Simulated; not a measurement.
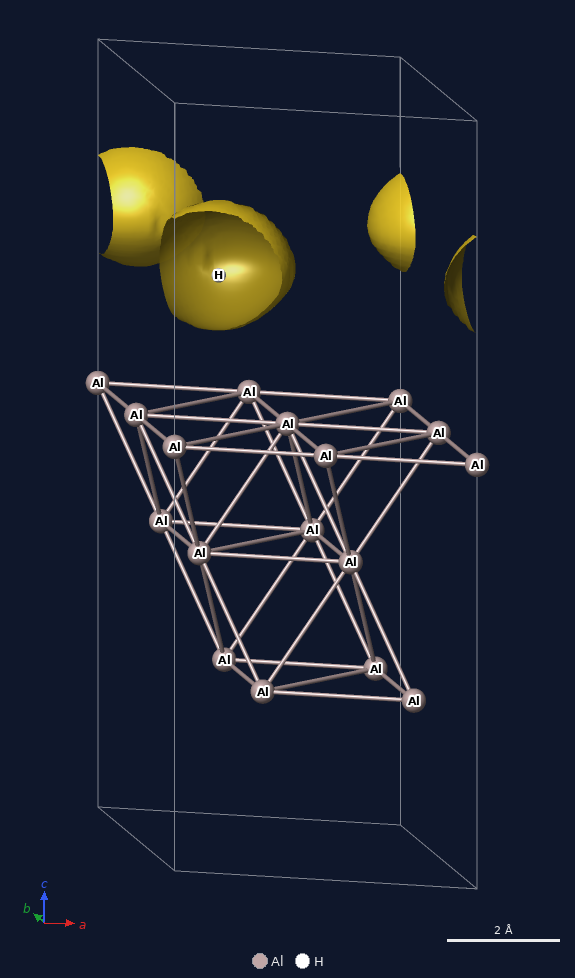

Figure. Al12H (slab). Isosurface of the ELF at 0.9 (yellow), seen slightly off an axis. Core shells and regions of very low density are left out. Sticks mark near contacts.

Not relaxed (largest force 0.9 eV/Å); computed without spin polarisation; PAW files of the earlier set (soft_1).

These are results of an electronic-structure code, DFT PBE+D3(BJ), scalar-relativistic, plane waves, PAW, not measurements.

In a PAW calculation such maps are meaningful between the atoms, not at the nuclei.

Question: Where are the electrons localised?

Answer: The surface consists of one region around a hydrogen nucleus, counted in one cell of 13 atoms. Counts are for one cell; the picture repeats the cell along the surface.

Values along some short contacts:
Al–Al (2.80 Å): the ELF peaks at about 0.65 between the atoms. Al–H (3.20 Å): the ELF climbs to about 1 towards the hydrogen.

Question: Does the calculation make it a metal, or give it a gap?

Answer: It is gapless in this calculation (a metal or semimetal).

Run time: the PBE+D3(BJ) single point behind this (13 atoms in its input) took 71 s (wall time) on one thread of Arm Neoverse N1, with a peak memory of 0.63 GiB. The host was shared, so the time is rough. The program was a development build.
